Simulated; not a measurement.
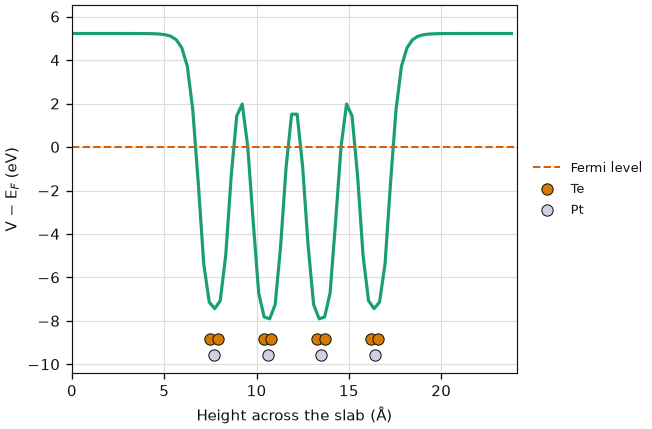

Write a caption with the findings.

Plane-averaged electrostatic potential energy of an electron across the slab; circles at the bottom mark the heights of the atoms. System: a (011) slab cut from Te2Pt (P-3m1), unrelaxed, ended by Te₂Pt planes, 12 atoms in the cell. DFT PBEsol, scalar-relativistic, plane waves, PAW, no spin polarisation, 9×6×1 k mesh, 420 eV cutoff, Gaussian smearing of 0.1 eV.

The work function is 5.22 eV, the same on both faces. The two vacuum levels agree, so the slab has no net dipole along its normal. The outermost atoms are 9.1 Å apart, which leaves 15.0 Å of vacuum in a cell 24.1 Å high.

The atoms aren't at rest in this cell (largest force 0.9 eV/Å), so the relaxed material can differ. Spin-orbit coupling is left out, which matters for Pt.

Cost: the PBEsol single point behind this (12 atoms in its input) needed 3.5 min on one thread (processor not recorded). The program was a development build.
